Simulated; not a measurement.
Input file:

```
crystal:
  lattice:
    - [2.9559960808, 0.0, 0.0]
    - [0.0, 2.9559960808, 0.0]
    - [0.0, 0.0, 2.9559960808]
  atoms:
    - { symbol: Al, position: [0.0, 0.0, 0.0] }
    - { symbol: Cu, position: [0.5, 0.5, 0.5] }
basis:
  ecutwfc: 520.0
kpoints:
  mp_grid: { grid: [16, 16, 16] }
hamiltonian:
  xc: pbesol
  pseudopotentials: { kind: paw, paw: { folder: soft_1 } }
scf:
  occupations: { method: gaussian, width: 0.15 }
output:
  forces: true
  stress: true
  eigenvalues: true
  write_density: true
  write_potential: true
  elf: true
  volumetric_format: npy
```

Command:

```sh
dft run input.yaml --threads 1 --pin off --max-ram 2048MiB --backend cpu --events-out ev --progress --plain --runs-dir out
```

Below, planes, directions and counts refer to the conventional cell (a = 2.96 Å, b = 2.96 Å, c = 2.96 Å, α = 90.00°, β = 90.00°, γ = 90.00°).

Space group Pm-3m; a cell that goes back to a database of computed crystals (as listed there, or changed since), not necessarily the ambient phase; computed without spin polarisation; PAW files of the earlier set (soft_1).

The calculation used an electronic-structure code, DFT PBEsol, scalar-relativistic, plane waves, PAW.

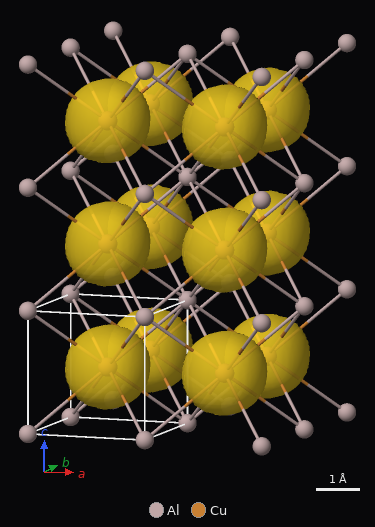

AlCu. Isosurface of the valence pseudo-density at 0.4 e/Å³ (yellow), seen slightly off an axis. Sticks mark near contacts.

In a PAW calculation such maps are meaningful between the atoms, not at the nuclei.

What does this surface tell about the bonding?

Answer. At this value the density breaks into separate islands; it holds about 80 % of the electrons treated as valence (semicore included). It bridges none of the near contacts. It is pinched off along the shortest Al–Cu (2.56 Å) contacts. On the grid the lowest density along these lines, outside the cores, is 0.23 e/Å³ (Al–Cu, 2.56 Å).

Metal or insulator at this level of theory?

Answer. It is metallic or semimetallic at this level of theory: no gap opens.

Run time: the PBEsol single point behind this (2 atoms in its input) took 13 s on one thread of Arm Neoverse N1, with a peak memory of 0.35 GiB. The host was shared, so the time is rough. The program was a development build.
